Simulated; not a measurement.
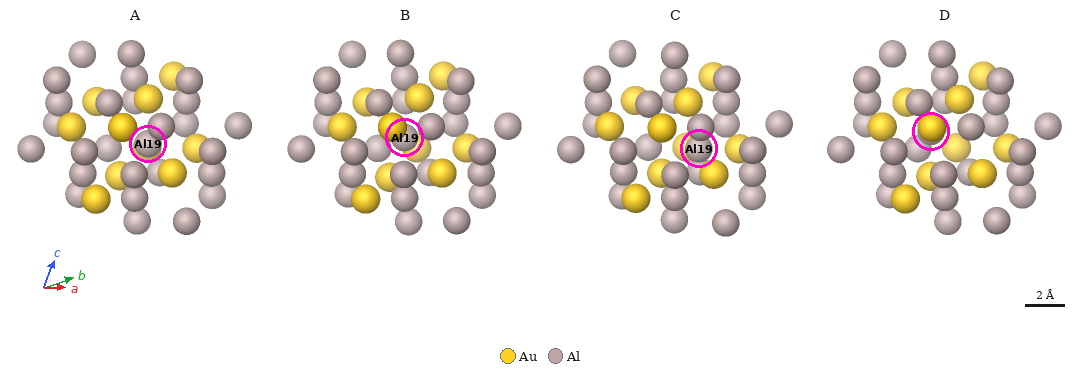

4 geometries from a converged minimum-energy path of a defect cell of composition Al$_{15}$Au$_{8}$ with an Al vacancy (23 atoms in the cell), shuffled. Style: spheres-only. Shown: the atoms within 5.6 Å of the middle of the path, from a free direction. The moving atom is ringed, with any periodic copies.

Level of theory: DFT, PAW plane waves, PBE. Settings: plane-wave cutoff 420 eV; k-point mesh 2 × 2 × 2; Fermi-Dirac smearing 0.05 eV; 3 movable images; climbing image; force threshold 0.1 eV/Å; iteration limit 40.

### Which of them lies highest in energy?

B. In order along the path, whose images run from 0 to 4: C (image 0, 0.00 eV), A (image 1, +0.38 eV), B (image 2, +0.86 eV), D (image 3, +0.38 eV). It is a vacancy jump: a nearby atom moves into the empty site and leaves its own site empty. An Al atom travels furthest, 2.80 Å from end to end, along [−1 −1 1], on a straight line. At the highest image its nearest neighbour (Au) is 2.41 Å away, against 2.56 Å at the start, and the surrounding atoms stand up to 0.25 Å off the mean of their end positions.

Limits of the set-up: the k-point mesh may be coarse for a cell with partly filled bands; the periodic images lie only 8.5 Å apart, so the values are limited by the cell's size.

Time and hardware: the run behind this (23 atoms in its input) needed 43 s of wall time on 4 threads of AMD EPYC 9R45 (Zen 5), with a peak memory of 2.4 GiB. Launch command: `dft run input.yaml --threads 4 --pin off --max-ram 8192MiB --backend cpu --events-out ev --progress --plain --runs-dir out`. The host was shared, so the time is rough. The program was a development build.
